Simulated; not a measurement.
# Geometry relaxation of Al8N8O (part 4 of 5)

Continued. System: Al8N8O (slab, 17 atoms in the cell). Method: DFT r2SCAN, scalar-relativistic, plane waves, PAW, spin-polarised; cutoff 500 eV, 9×5×1 k-mesh, Gaussian smearing of 0.05 eV, collinear spins. The structure derives from an entry of the Crystallography Open Database. The input holds or restrains some coordinates. Forces given for the steps count only the free coordinates. It belongs to a series of runs on one base structure; here: O put at a top N site.

Geometry of the input (Å; fractional positions):
```
3.1067  0.0000  0.0000
-1.5533  5.6589  0.0000
0.0000  0.0000  27.3985
Al 0.8812  0.7624  0.3102
Al 0.1500  0.3001  0.3246
N  0.7335  0.4671  0.3432
N  0.0024  0.0047  0.3576
Al 0.4942  0.9884  0.3966
Al 0.7631  0.5261  0.4110
N  0.3465  0.6931  0.4296
N  0.6154  0.2308  0.4440
Al 0.1053  0.2107  0.4845
Al 0.3749  0.7498  0.4995
N  0.9576  0.9153  0.5149
N  0.2276  0.4553  0.5295
Al 0.7136  0.4272  0.5698
Al 0.9825  0.9650  0.5880
N  0.5633  0.1267  0.5934
N  0.8331  0.6668  0.6145
O  0.8331  0.6668  0.6648
```

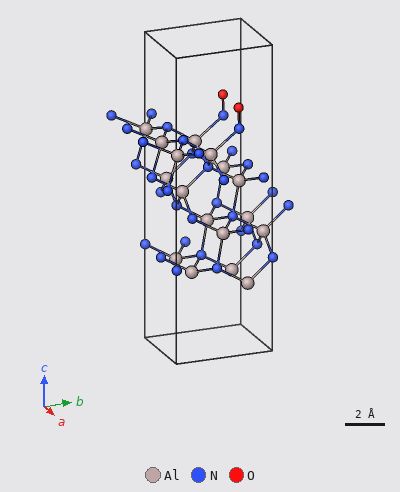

*The geometry at step 3 of the log (ball-and-stick view of the 2 × 1 repeat of the cell, with the vacuum cut short, seen slightly off an axis; bonded neighbours outside the cell are drawn too).*

The program's output, continued:
```
SCF iter   1: F=—  HF=-7985.879618 eV  |F-HF|=—  |Δ(HF+E_count)|=         —  Δρ=2.12e-6 (↑1.89e-6 ↓2.12e-6)  dr2=5.46e-8  dr2_τ=7.70e-10  dr2_m=4.63e-10  M=2.000 μB ∫|m|=2.531 μB  β_m=1.20  ethr=7.76e-11  p=-0.172 e·Å  D=-6.45e-2 V/Å  ΔV_dip=1.77 eV  dr2_dipole=3.65e-9  V_vac-E_F(+/−)=6.44/4.67 eV  ⟨swp⟩=1.0  Hψ=6480  notcnv=0
efield: sawtooth ramp at fractional position 0.9675 (kept from the solve that this one continues, or follows in the run), width 0.0400; the density the first Hamiltonian is built on has a dipole p = -0.172 e·Å; the dipole correction subtracts the counter field D = -6.45e-2 V/Å, which shifts the + side's vacuum level by +1.77 eV against the − side's; the planar-averaged density in the ramp window peaks in size at 5.1e-7 e/Å³
preconditioner: auto → Resta (q_TF=auto, 1.978 Å⁻¹)  ε∞=2.2  [insulator: Δε(μ)=0.081 eV  Ē_g=12.686 eV  σ=0.050 eV  W_gap=0.65  n_scr=46 (ndim 8)  ℏωp=14.0 eV  f_vac=0.551  D(μ)=2.94/eV (n_scr^D=8)  ε∞_Penn≈2.2  vacuum switching on, ρ_ref=1.2e-2 e/Å³]
spin=Collinear: Resta preconditioning applied to the charge; magnetization (m = ρ↑ − ρ↓) channel mixes plain (no charge-response kernel on spin).
SCF iter   2: F=—  HF=-7985.879618 eV  |F-HF|=—  |Δ(HF+E_count)|=   5.70e-8  Δρ=2.44e-6 (↑2.44e-6 ↓1.30e-6)  dr2=1.99e-7  dr2_τ=1.30e-9  dr2_m=5.65e-9  M=2.000 μB ∫|m|=2.531 μB  β_m=1.20  ethr=7.76e-11  p=-0.172 e·Å  D=-6.44e-2 V/Å  ΔV_dip=1.77 eV  dr2_dipole=9.75e-8  V_vac-E_F(+/−)=6.44/4.67 eV  ⟨swp⟩=11.9  Hψ=17361  notcnv=0  κ⁻¹=1.0e0(r=1)
SCF iter   3: F=—  HF=-7985.879618 eV  |F-HF|=—  |Δ(HF+E_count)|=   5.42e-9  Δρ=2.07e-6 (↑2.07e-6 ↓1.17e-6)  dr2=1.10e-7  dr2_τ=1.01e-9  dr2_m=4.28e-9  M=2.000 μB ∫|m|=2.531 μB  β_m=1.20  ethr=7.76e-11  p=-0.172 e·Å  D=-6.45e-2 V/Å  ΔV_dip=1.77 eV  dr2_dipole=5.47e-8  V_vac-E_F(+/−)=6.44/4.67 eV  ⟨swp⟩=1.0  Hψ=1861  notcnv=0  κ⁻¹=2.2e-2(r=2)
SCF iter   4: F=-7985.879618 eV  HF=-7985.879618 eV  |F-HF|=3.51e-8  |Δ(HF+E_count)|=   2.66e-8  Δρ=8.40e-7 (↑8.30e-7 ↓8.40e-7)  dr2=7.11e-9  dr2_τ=1.51e-10  dr2_m=9.14e-11  M=2.000 μB ∫|m|=2.531 μB  ethr=7.76e-11  p=-0.172 e·Å  D=-6.45e-2 V/Å  ΔV_dip=1.77 eV  dr2_dipole=1.19e-9  V_vac-E_F(+/−)=6.44/4.67 eV  ⟨swp⟩=10.0  Hψ=16108  notcnv=0
SCF 8 converged in 4 iterations: F = -7985.879618 eV  dr2 = 7.11e-9
WARN: The output density's exchange-correlation potential varies sharply where the density is thin. Do not read a vacuum level from v_tot or v_xc, or from such a field of the output density. On a cell that repeats whose density bears no net charge and no dipole along the vacuum's axis use v_es (v_loc + v_h of the components); under efield.dipole_correction with no amplitude use v_es + v_field, which holds any external_charges[].barrier, or the levels of the report's work_function block, which leave it out; under a non-zero efield.amplitude the vacuum is tilted and has no level; on a cell that repeats and bears such a dipole with no correction it is tilted too, and efield.dipole_correction with no amplitude gives each side of its ramp a level where efield: is served; in a cell that repeats whose density bears a net charge (total_charge, or a fill off its count) it is curved and has none; of a slab under crystal.periodic whose density bears no net charge use v_es, which has a level on each side, short of where the two are joined; of another it falls or rises all the way out and has none; of a slab beside external_charges read slab_vacuum_level instead, which it has where they leave it neutral. The grid or the basis barely resolves most such structure, and the values can differ between equally converged runs; as a rule a tighter scf.convergence.dr2_threshold does not remove it. Where the density itself ripples (under the LDA too) a higher basis.ecutwfc lessens it. The files hold the spikes' plane waves up to the density's cutoff. Files: v_tot_of_output_density and the like, and their columns of v_z.tsv (output.write_potential); v_xc_of_output_density and the like, and their columns of v_comp_z.tsv (output.write_potential_components). Measured: with its Gaussian average of σ = 0.25 Å subtracted twice, the exchange-correlation potential is over 0.1 eV at 7019 of the grid points where the equally averaged density (valence and model cores) is under 1e-3 e/Å³, and 0.364 eV at the most among them, at an averaged density of 4.5e-4 e/Å³. The input density's (outcome.potential() and, of a run that writes arrays, v_tot and v_xc) is over 0.1 eV, so measured, at 1263 points of its own thin density, 0.388 eV at the most. See output.write_potential in the manual, Limitations
SCF converged after 4 iterations
Stability not checked: this state was not tested for a lower state beside it, because the mixer in use, unlike msr1, does not test its closes by its own steps (another_mixer; see scf.mixing.algorithm and scf.lower_state_search)
Magnetization: 2.0000 μB (36.0000 up, 34.0000 down)
Absolute magnetization: 2.5372 μB (∫|ρ↑−ρ↓|, with the PAW one-centre terms)
Spin contamination: 0.1956 ħ² per cell (⟨S²⟩ above its minimum at these occupations)
Per-site moments (μB) at R_I (Å): [(-0.019750223158303007, 0.7787933452260358), (0.022820585723235753, 0.7787933454449224), (0.029830185806712144, 0.7787933454449224), (0.008708871044421642, 0.7787933452260358), (-0.0004080323189502477, 0.7787933453955774), (0.002396939219144549, 0.7787933455799377), (0.004778148625582832, 0.7787933455799377), (0.0004956562648329718, 0.7787933453955774), (0.0011854121109790648, 0.7775897038725155), (-3.456287508937754e-5, 0.7676054223821848), (0.0028899695675608634, 0.7676054223821848), (0.02636292675668236, 0.7725676579879893), (0.010987422212346195, 0.7331909714754994), (0.008392901717787912, 0.7336802622248777), (0.0483560238324429, 0.7331909714754994), (0.31277238796857165, 0.4994367282608533), (0.4961165527097998, 0.4994367282608533)]
Free energy (F): -7985.879618 eV
Harris-Foulkes:  -7985.879618 eV  (|F-HF|=3.51e-8)
Internal energy: -7985.875943 eV  (E = F + TS)
E sigma→0 (E₀):  -7985.877780 eV
Entropy (-TS):   -0.003675 eV (-0.216 meV/atom)
Fermi energy:    -0.368971 eV
Dipole field:    D = -0.064424 V/Å  (p = -0.171490 e·Å, saw-weighted, corrected)
Work function:   Φ+ = 6.4396 eV   Φ− = 4.6745 eV
Levels:          The Fermi level and band energies are counted from a zero that moves with the ramp; work functions are not
--- Per-component energies (eV) ---
  E_band       = -555.768405
  E_kinetic    = 1445.853281
  E_local      = -47131.044038  (includes V_loc(G=0)·N_el)
  E_nonlocal   = 485.184819
  E_hartree    = 22928.616428
  E_xc         = -854.360852
  E_vxc        = -1047.476051  (∫ρ·V_xc dr)
  E_paw        = -4978.912215  (= ΣΔE_a)
  E_vpaw       = -224.302405  (= ΣTr[D̂ρ^β])
  E_aug_tail   = 0.001133  (compensation charges beyond the density's cutoff)
  E_vtau       = 59.238184  (kinetic-family band-sum trace: ∫τ·v_τ [+ j·A + Jᵃ·Aᵃ] dr)
  E_efield     = 0.005524  (sawtooth field / dipole correction)
  E_vefield    = -0.459954  (∫n·V_field dr)
  E_ewald      = 20119.529300
  E_core_change = -0.749322  (= ΣΔE_core)
  E_smearing   = -0.003675  (= −TS)
  E_closure    = -0.000000  (closes the sum)
  Σ components = -7985.879618   (vs F -7985.879618, Δ=0.00e0)
--- Forces (eV/Å), atoms counted from 1 ---
  atom   1  Al    -0.00014013     0.20964885    -0.76230657
  atom   2  Al    -0.00207097     0.18442929     0.82836440
  atom   3  N      0.00278742    -0.70550679    -0.59049488
  atom   4  N     -0.00043033     0.39359855    -0.33945114
  atom   5  Al     0.00005341    -0.08603432     0.81272268
  atom   6  Al     0.00052293    -0.02254596     1.14516062
  atom   7  N     -0.00057951     0.01515401    -0.72981977
  atom   8  N     -0.00022070     0.02005502    -0.37098574
  atom   9  Al    -0.00001872    -0.00024043    -0.00041881
  atom  10  Al    -0.00003182     0.00632215     0.00020439
  atom  11  N     -0.00000174     0.00721861     0.01049914
  atom  12  N     -0.00002752    -0.00068114     0.00187918
  atom  13  Al    -0.00003220    -0.01525027    -0.01199317
  atom  14  Al     0.00000650    -0.01541925    -0.00181311
  atom  15  N      0.00000023     0.00790459     0.00004720
  atom  16  N      0.00001476     0.00381877     0.00530918
  atom  17  O      0.00014129    -0.00256001     0.00307861
  max |Σ_I F_I| component: 8.83e-5 eV/Å
--- Band table (eV; the first three rows and the last of 46) ---
  k-point 0 ↑: bands = ["-26.7382", "-18.3563", "-17.4277", "-16.8880", "-16.4638", "-16.0114", "-15.5934", "-14.8341", "-14.2666", "-9.0825", "-8.7586", "-8.4509", "-7.9178", "-7.7255", "-7.4420", "-7.0203", "-6.0105", "-5.5294", "-4.9122", "-4.3999", "-4.2765", "-4.0705", "-3.9088", "-3.8627", "-3.4650", "-3.2399", "-3.1675", "-2.9806", "-2.7940", "-2.5772", "-2.4192", "-1.9857", "-1.7891", "-1.4188", "-1.2682", "-0.2525", "-0.0619", "2.3137", "2.6171", "3.7529", "4.2024", "4.4873", "4.6671", "5.2964", "5.4277", "5.8885", "6.1202", "6.2159", "6.6585", "6.7324", "7.4110", "7.7410", "7.8668"]
  k-point 1 ↑: bands = ["-26.7381", "-18.2542", "-17.3470", "-17.0475", "-16.4167", "-16.1888", "-15.6354", "-14.7864", "-14.2872", "-9.0277", "-8.7454", "-8.2174", "-7.8350", "-7.4428", "-7.4107", "-6.7864", "-6.0626", "-5.7680", "-4.9144", "-4.5249", "-4.4385", "-4.2000", "-3.9355", "-3.8683", "-3.5922", "-3.2527", "-3.0990", "-3.0615", "-2.9795", "-2.6191", "-2.5389", "-1.8418", "-1.8164", "-1.6115", "-1.1901", "-0.4069", "-0.2462", "2.6753", "3.1554", "4.0113", "4.3719", "4.6296", "4.8262", "5.3428", "5.5798", "5.7736", "6.0940", "6.3550", "6.6174", "6.8235", "7.1912", "7.4771", "7.7370"]
  k-point 2 ↑: bands = ["-26.7379", "-17.9814", "-17.4884", "-17.0417", "-16.5650", "-16.2832", "-15.7582", "-14.6962", "-14.3442", "-8.9290", "-8.7415", "-7.8160", "-7.4440", "-7.3938", "-6.9700", "-6.4703", "-6.0438", "-5.8832", "-5.2720", "-5.1303", "-4.6472", "-4.3852", "-4.0126", "-3.8523", "-3.6727", "-3.6347", "-3.2866", "-3.1009", "-2.8345", "-2.5792", "-2.4896", "-1.9979", "-1.8687", "-1.6519", "-1.0878", "-0.8435", "-0.2365", "3.4433", "3.8198", "4.5348", "4.6612", "4.9690", "5.1255", "5.3760", "5.6427", "5.9120", "6.1271", "6.2695", "6.5180", "6.8612", "6.9831", "7.0560", "7.2939"]
  k-point 22 ↓: bands = ["-25.4853", "-17.1127", "-16.4882", "-16.2499", "-15.7284", "-15.6393", "-15.2184", "-14.0360", "-12.4934", "-8.2384", "-7.7938", "-7.7238", "-7.4902", "-7.1700", "-7.0709", "-6.9201", "-6.7334", "-6.3976", "-6.1871", "-5.8332", "-5.4962", "-5.3402", "-4.9128", "-4.5129", "-4.4495", "-4.1586", "-3.7424", "-3.5423", "-3.3376", "-3.0234", "-2.9704", "-2.6105", "-0.8920", "-0.6105", "0.5997", "0.9405", "1.0783", "2.0856", "3.2699", "4.1979", "4.6317", "4.7197", "5.2021", "5.6195", "5.9927", "6.4160", "6.5066", "6.7184", "7.3812", "7.5052", "7.6347", "7.9980", "8.0931"]
--- Relaxed structure (7 steps of the walk, 7 accepted, 0 SCFs on fresh bases) ---
  F+E_penalty+E_count = -7985.87961793 eV   max|allowed force component| = 1.548e-2 eV/Å
  atoms:
    - { symbol: Al, position: [0.8812022549, 0.7624045098, 0.3102358994] }
    - { symbol: Al, position: [0.1500390224, 0.3000780449, 0.32463402299999994] }
    - { symbol: N, position: [0.7335254244, 0.4670508488, 0.34320306949999996] }
    - { symbol: N, position: [0.002362192, 0.0047243839, 0.3576011932] }
    - { symbol: Al, position: [0.4942228604000001, 0.9884457207000001, 0.3966246411] }
    - { symbol: Al, position: [0.7630596280000002, 0.5261192559, 0.41102276469999993] }
    - { symbol: N, position: [0.3465460298, 0.6930920597, 0.42959181129999996] }
    - { symbol: N, position: [0.6153827974, 0.2307655949, 0.4439899349] }
    - { symbol: Al, position: [0.10559648214335542, 0.21119117922635536, 0.4838939417113951] }
    - { symbol: Al, position: [0.3768758419109916, 0.753748341928093, 0.4984272631819342] }
    - { symbol: N, position: [0.9575412097455871, 0.9150781475004292, 0.5154095684682817] }
    - { symbol: N, position: [0.23008948711627075, 0.4601852832294297, 0.5299935690010373] }
    - { symbol: Al, position: [0.7095105785525004, 0.4190274073892378, 0.5682036120876601] }
    - { symbol: Al, position: [1.0008164076744652, 1.0016395552044506, 0.5841354911096507] }
    - { symbol: N, position: [0.5698068612849473, 0.13962041923633425, 0.5978389059785107] }
    - { symbol: N, position: [0.8399497667789552, 0.6799846403356058, 0.6161247674173583] }
    - { symbol: O, position: [0.830388507500472, 0.6611016611937738, 0.6601428998763068] }
--- Löwdin populations: 17 sites ---
  site symbol       q [e]    m [muB]
     0     Al      2.4679    -0.1786
     1     Al      1.9679     0.2654
     2      N      6.0815     0.0339
     3      N      6.0825     0.0097
     4     Al      1.8713     0.0019
     5     Al      1.8698     0.0129
     6      N      6.0760     0.0048
     7      N      6.0737     0.0006
     8     Al      1.8511     0.0030
     9     Al      1.8440     0.0001
    10      N      6.1003     0.0047
    11      N      6.0921     0.0322
    12     Al      1.8415     0.0256
    13     Al      1.8208     0.0198
    14      N      6.1211     0.0683
    15      N      5.1536     0.7802
    16      O      6.0056     0.8878
  spilling = 0.009704 (of n_electrons = 70.000000)
```

File populations.tsv:
```
# site	symbol	l	j	q_up	q_dn
# orbitals = lowdin
# n_electrons = 70.000000
# spilling = 0.009704
0	Al	0_3S	-	0.406238	0.440939
0	Al	1_3P	-	0.738413	0.882288
1	Al	0_3S	-	0.345288	0.276733
1	Al	1_3P	-	0.771322	0.574522
2	N	0_2S	-	0.725649	0.714466
2	N	1_2P	-	2.332084	2.309341
3	N	0_2S	-	0.715273	0.713077
3	N	1_2P	-	2.330809	2.323292
4	Al	0_3S	-	0.268867	0.270146
4	Al	1_3P	-	0.667750	0.664538
5	Al	0_3S	-	0.273023	0.268234
5	Al	1_3P	-	0.668336	0.660232
6	N	0_2S	-	0.704517	0.703896
6	N	1_2P	-	2.335894	2.331682
7	N	0_2S	-	0.703546	0.703486
7	N	1_2P	-	2.333604	2.333079
8	Al	0_3S	-	0.267270	0.266435
8	Al	1_3P	-	0.659802	0.657594
9	Al	0_3S	-	0.264266	0.264264
9	Al	1_3P	-	0.657817	0.657688
10	N	0_2S	-	0.705787	0.705436
10	N	1_2P	-	2.346735	2.342355
11	N	0_2S	-	0.706485	0.700916
11	N	1_2P	-	2.355656	2.329060
12	Al	0_3S	-	0.270659	0.262988
12	Al	1_3P	-	0.662856	0.644973
13	Al	0_3S	-	0.268229	0.264738
13	Al	1_3P	-	0.652090	0.635789
14	N	0_2S	-	0.712278	0.706726
14	N	1_2P	-	2.382422	2.319686
15	N	0_2S	-	0.711967	0.688381
15	N	1_2P	-	2.254916	1.498322
16	O	0_2S	-	0.871081	0.854854
16	O	1_2P	-	2.575616	1.704027
```

Trajectory as extended XYZ (Å, eV, eV/Å), 7 frames, from step=1 to step=7:
```
17
Lattice="3.1067 0.0000 0.0000 -1.5533 5.6589 0.0000 0.0000 0.0000 27.3985" Properties=species:S:1:pos:R:3:forces:R:3 step=1 energy=-7984.82858
Al    1.5533    4.3144    8.5000   -0.0005   0.2273  -0.6094
Al    0.0000    1.6981    8.8945   -0.0013   0.1414   1.0437
N     1.5533    2.6430    9.4033    0.0008  -0.6884  -0.9296
N     0.0000    0.0267    9.7977    0.0012   0.4079  -0.6723
Al    0.0000    5.5935   10.8669   -0.0001  -0.0986   1.2156
Al    1.5533    2.9773   11.2614    0.0003  -0.0277   1.5107
N     0.0000    3.9221   11.7702   -0.0006   0.0041  -0.8382
N     1.5533    1.3059   12.1647   -0.0004   0.0057  -0.4902
Al    0.0000    1.1922   13.2742   -0.0001  -0.1948  -0.1620
Al   -0.0001    4.2429   13.6858   -0.0001   0.2784  -0.5842
N     1.5533    5.1796   14.1062    0.0001  -0.6089   0.6223
N    -0.0001    2.5767   14.5078    0.0000   0.5410   0.7597
Al    1.5532    2.4177   15.6108    0.0002  -1.9979  -1.1733
Al    1.5532    5.4607   16.1110    0.0000   2.2259  -1.3136
N     1.5532    0.7170   16.2573   -0.0002  -0.0012   0.5581
N     1.5525    3.7736   16.8359    0.0006  -0.2080   6.3671
O     1.5525    3.7736   18.2159    0.0001  -0.0064  -5.3045
17
Lattice="3.1067 0.0000 0.0000 -1.5533 5.6589 0.0000 0.0000 0.0000 27.3985" Properties=species:S:1:pos:R:3:forces:R:3 step=2 energy=-7985.45277
Al    1.5533    4.3144    8.5000   -0.0005   0.2278  -0.6186
Al    0.0000    1.6981    8.8945   -0.0014   0.1400   1.0289
N     1.5533    2.6430    9.4033    0.0009  -0.6840  -0.9036
N     0.0000    0.0267    9.7977    0.0012   0.4039  -0.6509
Al    0.0000    5.5935   10.8669   -0.0001  -0.0755   1.1815
Al    1.5533    2.9773   11.2614    0.0004  -0.0489   1.4903
N     0.0000    3.9221   11.7702   -0.0005   0.0239  -0.9202
N     1.5533    1.3059   12.1647   -0.0002   0.0240  -0.4299
Al    0.0000    1.1958   13.2798    0.0001  -0.1393  -0.1937
Al    0.0000    4.2584   13.6699   -0.0001   0.1878  -0.2857
N     1.5533    5.1789   14.1137    0.0000  -0.2357   0.4451
N     0.0000    2.5987   14.5108    0.0001   0.2516   0.4994
Al    1.5533    2.4170   15.5948    0.0000  -1.6779  -0.8622
Al    1.5533    5.5524   16.0827   -0.0003   2.0939  -1.1102
N     1.5533    0.7747   16.3488    0.0001  -0.2040   0.1449
N     1.5529    3.8277   16.8042    0.0004  -0.1117   4.6804
O     1.5529    3.8348   18.1038   -0.0001  -0.1740  -3.4930
17
Lattice="3.1067 0.0000 0.0000 -1.5533 5.6589 0.0000 0.0000 0.0000 27.3985" Properties=species:S:1:pos:R:3:forces:R:3 step=3 energy=-7985.53979
Al    1.5533    4.3144    8.5000   -0.0005   0.1904  -0.8802
Al    0.0000    1.6981    8.8945   -0.0029   0.2332   0.6955
N     1.5533    2.6430    9.4033    0.0032  -0.7353  -0.3400
N     0.0000    0.0267    9.7977    0.0003   0.3877  -0.1130
Al    0.0000    5.5935   10.8669    0.0000  -0.0705   0.5590
Al    1.5533    2.9773   11.2614    0.0006  -0.0384   0.9184
N     0.0000    3.9221   11.7702   -0.0007   0.0825  -0.2832
N     1.5533    1.3059   12.1647   -0.0004  -0.0612  -0.0357
Al    0.0000    1.1876   13.2650    0.0002   0.1652  -0.7630
Al    0.0000    4.2748   13.6686   -0.0001  -0.3137  -0.2851
N     1.5533    5.1873   14.1354    0.0000   0.0395   0.2365
N     0.0000    2.5868   14.5207   -0.0004  -0.0151   0.1961
Al    1.5533    2.3124   15.5571    0.0005   1.6558  -0.3550
Al    1.5533    5.7329   15.9987    0.0009  -1.0623  -0.1188
N     1.5533    0.8044   16.4225   -0.0007  -0.4252   0.3463
N     1.5533    3.8497   16.8537    0.0011   0.2995  -6.9140
O     1.5531    3.8200   17.9874   -0.0012  -0.3323   7.1364
17
Lattice="3.1067 0.0000 0.0000 -1.5533 5.6589 0.0000 0.0000 0.0000 27.3985" Properties=species:S:1:pos:R:3:forces:R:3 step=4 energy=-7985.66285
Al    1.5533    4.3144    8.5000   -0.0010   0.1604  -1.0061
Al    0.0000    1.6981    8.8945   -0.0036   0.3059   0.5839
N     1.5533    2.6430    9.4033    0.0031  -0.7925  -0.1328
N     0.0000    0.0267    9.7977    0.0018   0.4102   0.1428
Al    0.0000    5.5935   10.8669    0.0000  -0.1104   0.2046
Al    1.5533    2.9773   11.2614    0.0006   0.0644   0.5056
N     0.0000    3.9221   11.7702   -0.0012  -0.0861  -0.8299
N     1.5533    1.3059   12.1647    0.0004   0.1981  -0.8952
Al    0.0000    1.2320   13.1818   -0.0011  -0.4859   1.8882
Al   -0.0001    4.2741   13.6117   -0.0009   0.3802   1.2299
N     1.5531    5.1942   14.1525    0.0023  -0.0594  -1.8262
N     0.0001    2.6220   14.5334   -0.0025   0.0980  -1.3791
Al    1.5533    2.4187   15.5177    0.0009  -0.9258   1.2074
Al    1.5531    5.7204   15.9387   -0.0024   0.1288   0.9709
N     1.5531    0.8102   16.3799    0.0028   0.7327  -0.5379
N     1.5530    3.8830   16.8719    0.0067  -0.0294   0.7484
O     1.5563    3.8043   18.0820   -0.0057   0.0109  -0.8741
```

Timing: the r2SCAN relaxation behind this (17 atoms in its input) needed 15 min of wall time on 2 threads of Intel Xeon 6975P-C (Granite Rapids), with a peak memory of 2.6 GiB. Command: `dft run input.yaml --threads 2 --pin off --max-ram 5120MiB --backend cpu --events-out ev --progress --plain --runs-dir out`. The host was shared, so the time is rough. The program was a development build.
